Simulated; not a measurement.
Sr17O15: several calculations on one system

### Relaxation

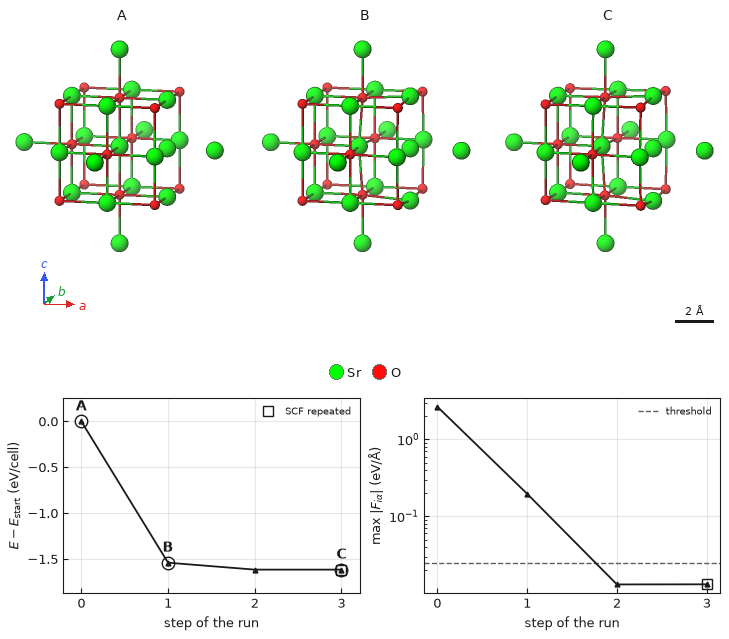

Frames of a relaxation of a defect cell of composition Sr17O15, marked on the history of the run. Style: ball-and-stick. Shown: the atoms within 5.8 Å of the atom that moves most (axes of the conventional cell (2 times the calculation's cell) (origin shifted)), slightly off an axis. Lengths and directions refer to the drawn axes.

Case: Sr on a O site (a), charge +0, atoms relaxed at the host's cell.

Method: DFT PBE, scalar-relativistic, plane waves, PAW. (plane-wave cutoff 420 eV; k-point mesh 2 × 2 × 2; occupations gaussian; smearing width 0.01 eV; mesh shifted by (0.5, 0.5, 0.5); no spin polarisation; atoms relaxed in a fixed cell; force threshold 0.025 eV/Å; at most 45 steps)

**What happens along the run?**

After 2 accepted moves (3 points after the start) the energy has fallen by 1.614 eV per cell of the calculation. The largest force component goes from 2.7 to 0.013 eV/Å. 1 step only repeated the SCF at the same geometry. The largest moves, 0.21 Å, are those of Sr atoms. By element the largest moves are Sr 0.21 Å, O 0.05 Å. The cell stays as it was. Some distances before and after: Sr–Sr 2.597 → 2.808 Å, O–Sr 2.597 → 2.387 Å, Sr–Sr 3.673 → 3.528 Å, O–Sr 2.597 → 2.635 Å. Bond angles that change, for instance: Sr–O–Sr 90.0° → 97.8°, O–Sr–O 180.0° → 172.2°, Sr–O–Sr 90.0° → 85.4°. From step 0 to 1: Sr atoms move most (0.20 Å), energy −1.539 eV per cell of the calculation. From step 1 to 3: O atoms move most (0.04 Å), energy −75.4 meV per cell of the calculation.

### Relaxation

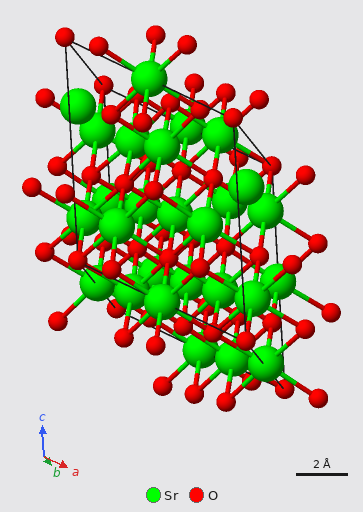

A defect cell of composition Sr17O15 (cell charge −2), before the relaxation. A ball-and-stick model of the cell of the calculation, seen from a free direction.

Case: Sr on a O site (a), charge -2, atoms relaxed at the host's cell.

Method: DFT PBE, scalar-relativistic, plane waves, PAW.

The input:
```yaml
crystal:
  lattice:
    - [5.194904041, -5.194904041, -5.194904041]
    - [-5.194904041, 5.194904041, -5.194904041]
    - [5.194904041, 5.194904041, 5.194904041]
  atoms:
    - { symbol: Sr, position: [0.7343190553, 0.25, 0.4843190553] }
    - { symbol: Sr, position: [0.7343190553, -0.0156809447, 0.75] }
    - { symbol: Sr, position: [0.5, 0.5, 0.5] }
    - { symbol: Sr, position: [0.75, 0.75, 0.0] }
    - { symbol: Sr, position: [0.5, 0.25, 0.75] }
    - { symbol: Sr, position: [0.75, 0.5, 0.25] }
    - { symbol: Sr, position: [0.5, 0.0, 0.0] }
    - { symbol: Sr, position: [0.25, 0.75, 0.5] }
    - { symbol: Sr, position: [0.2656809447, 0.5156809447, 0.75] }
    - { symbol: Sr, position: [0.5, 0.75, 0.25] }
    - { symbol: Sr, position: [0.0, -0.0156809447, 0.4843190553] }
    - { symbol: Sr, position: [0.2656809447, 0.25, 0.0156809447] }
    - { symbol: Sr, position: [0.25, 0.0, 0.25] }
    - { symbol: Sr, position: [0.0, 0.75, 0.75] }
    - { symbol: Sr, position: [0.0, 0.5156809447, 0.0156809447] }
    - { symbol: Sr, position: [0.0, 0.25, 0.25] }
    - { symbol: Sr, position: [0.0, 0.25, 0.75] }
    - { symbol: O, position: [0.0, -0.0050414212, 0.0050414212] }
    - { symbol: O, position: [0.7449585788, 0.5050414212, 0.75] }
    - { symbol: O, position: [0.0, 0.75, 0.25] }
    - { symbol: O, position: [0.7449585788, 0.25, 0.0050414212] }
    - { symbol: O, position: [0.0, 0.5050414212, 0.4949585788] }
    - { symbol: O, position: [0.7449585788, -0.0050414212, 0.2399171577] }
    - { symbol: O, position: [0.5, 0.75, 0.75] }
    - { symbol: O, position: [0.5100828423, 0.5050414212, 0.0050414212] }
    - { symbol: O, position: [0.7449585788, 0.7399171577, 0.4949585788] }
    - { symbol: O, position: [0.2550414212, -0.0050414212, 0.75] }
    - { symbol: O, position: [0.5, 0.25, 0.25] }
    - { symbol: O, position: [0.4899171577, -0.0050414212, 0.4949585788] }
    - { symbol: O, position: [0.2550414212, 0.7600828423, 0.0050414212] }
    - { symbol: O, position: [0.2550414212, 0.5050414212, 0.2600828423] }
    - { symbol: O, position: [0.2550414212, 0.25, 0.4949585788] }
  host:
    lattice:
      - [0.0, 2.5974520205, 2.5974520205]
      - [2.5974520205, 0.0, 2.5974520205]
      - [2.5974520205, 2.5974520205, 0.0]
    atoms:
      - { symbol: Sr, position: [0.5, 0.5, 0.5] }
      - { symbol: O, position: [0.0, 0.0, 0.0] }
total_charge: -2
basis:
  ecutwfc: 420
  xc_grid: 2
kpoints:
  mp_grid: { grid: [2, 2, 2], shift: [0.5, 0.5, 0.5] }
hamiltonian:
  xc: pbe
scf:
  occupations: { method: gaussian, width: 0.01 }
output:
  forces: true
  stress: false
  eigenvalues: true
  charged_corrections:
    defect_position: [0.0, 0.25, 0.75]
    epsilon: [[20.9683, 0.0, 0.0], [0.0, 20.9683, 0.0], [0.0, 0.0, 20.9683]]
  write_density: true
  write_potential: true
  elf: true
  volumetric_format: npy
relax:
  adjacent_minimum: "off"
  f_tol: 0.025
  max_steps: 45
```

Run as
```bash
dft run input.yaml --threads 4 --pin off --max-ram 6144MiB --backend cpu --events-out ev --progress --plain --runs-dir out
```

**Predict the outcome.**

The largest moves, 0.043 Å, are those of Sr1, Sr2, Sr9, Sr11, Sr12 and Sr15. Sr12 goes along [−1 0 −1]. By element the largest moves are Sr 0.043 Å, O 0.027 Å. The lattice vectors keep their values. Some distances before and after: Sr11–O20 2.435 → 2.477 Å, Sr11–Sr17 2.760 → 2.718 Å, Sr11–Sr13 3.560 → 3.589 Å, Sr13–O18 2.546 → 2.527 Å. Among the angles between lasting bonds that change: Sr12–O31–Sr15 94.8° → 92.1°, O19–Sr1–O23 175.2° → 177.9°. The energy falls by 0.114 eV per cell of the calculation in 2 accepted moves (3 points after the start). Largest force component: 0.57 eV/Å at the start, 0.0046 eV/Å at the end. The line search rejected the trial step at point 1 of the run, counted from 0.

Limits of the set-up: the cell is charged, on a uniform background, and energies carry no finite-size correction.

### Defect

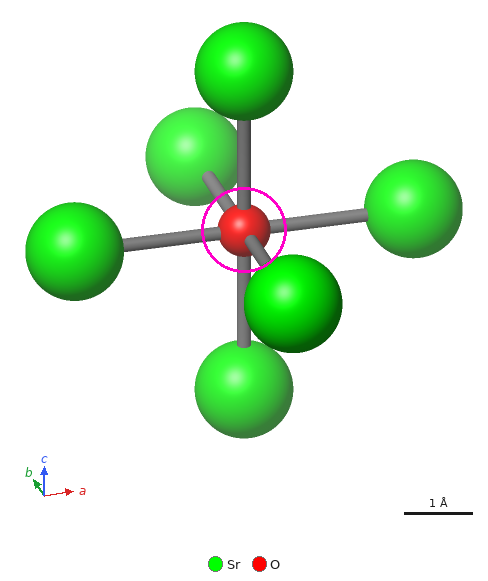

Perfect SrO. A ball-and-stick model of the atoms within 3.3 Å of one point, seen from a free direction.

All numbers below come from an electronic-structure code, DFT PBE, scalar-relativistic, plane waves, PAW. (plane-wave cutoff 420 eV; k-point mesh 2 × 2 × 2; occupations gaussian; smearing width 0.01 eV; mesh shifted by (0.5, 0.5, 0.5); collinear spin) The cell is small and the k-mesh coarse, so the numbers are rough. A uniform background neutralises the charged cell. The axes drawn are those of the host's conventional cell.

An oxygen atom is replaced by strontium at the ringed place, in charge state −1. The supercell has 32 sites, and the atoms are relaxed at the host's cell.

Q: Predict the relaxed surroundings of the defect.

A: In the host the O atom has 6 Sr at 2.60 Å; the Sr atom ends with 6 Sr at 2.76 Å. Of the host's atoms, a strontium atom moves furthest from its site, by 0.16 Å.

The relaxed defect, seen from the same direction:

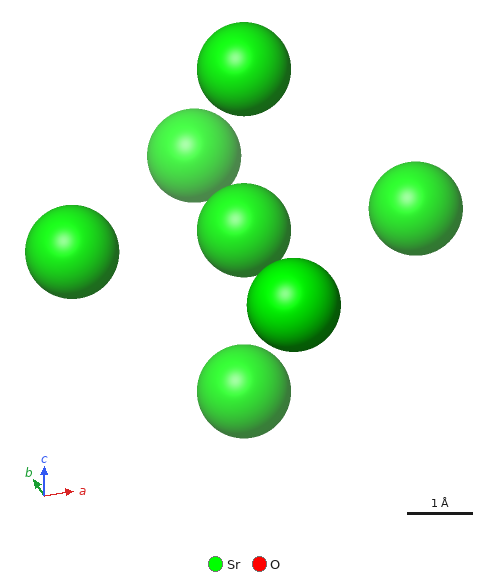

Wall time of the runs with 32 atoms in the input, where recorded: PBE single point, 7.4 s on 4 threads of Arm Neoverse N1; PBE relaxation (3 runs), 26 to 82 s each on 4 threads of Arm Neoverse V1. The times give a sense of scale, and aren't a controlled comparison. The machines were shared with other jobs. The program was a development build.
